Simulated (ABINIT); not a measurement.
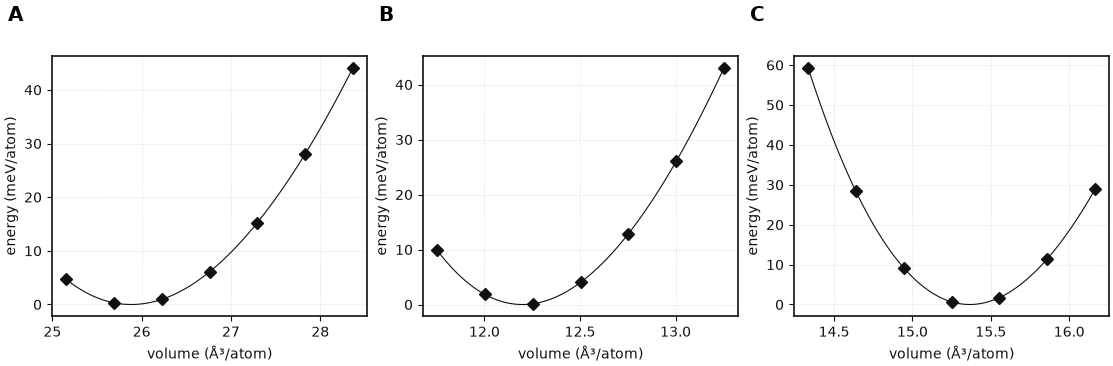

Each panel shows the energy against volume for one of these solids: Cu₃Pd, P4/mmm (No. 123); NbRh, Pmma (No. 51); TiTe₂, P-3m1 (No. 164).

How it was computed, with ABINIT 10.8.3: plane-wave DFT, no spin polarisation; energies at scaled volumes of the given cell, shape and fractions fixed, counted from the fit's minimum, third-order Birch-Murnaghan fit. Level: PBEsol.

> Which panel belongs to which solid?

A is TiTe₂ (energy from 0.32 meV/atom to 44.11 meV/atom, V0 25.88 Å³/atom, B0 69.6 GPa); B is Cu₃Pd (energy from 0.13 meV/atom to 43.06 meV/atom, V0 12.2 Å³/atom, B0 180 GPa); C is NbRh (energy from 0.68 meV/atom to 59.32 meV/atom, V0 15.37 Å³/atom, B0 243 GPa).

For Cu₃Pd, limits of the calculation: pressures at fixed basis lie under the slope of the energies; the atomic fractions, and in a volume scan the shape, are frozen while scaling, which makes layered, chain and framework solids too stiff.

For NbRh, limits of the calculation: pressures at fixed basis lie under the slope of the energies; the atomic fractions, and in a volume scan the shape, are frozen while scaling, which makes layered, chain and framework solids too stiff.

For TiTe₂, limits of the calculation: pressures at fixed basis lie under the slope of the energies; the atomic fractions, and in a volume scan the shape, are frozen while scaling, which makes layered, chain and framework solids too stiff.

Run times: 3 timed runs behind this (PBEsol equation of state; inputs of 3 to 4 atoms) needed 3.7 to 32 min of wall time each, on 1 to 4 threads or MPI ranks of Arm Neoverse V1 or Intel Xeon 6975P-C (Granite Rapids). Launch command of the longest: `abinit run.abi > log 2>&1`. The hosts were shared with other jobs, which can slow a run.
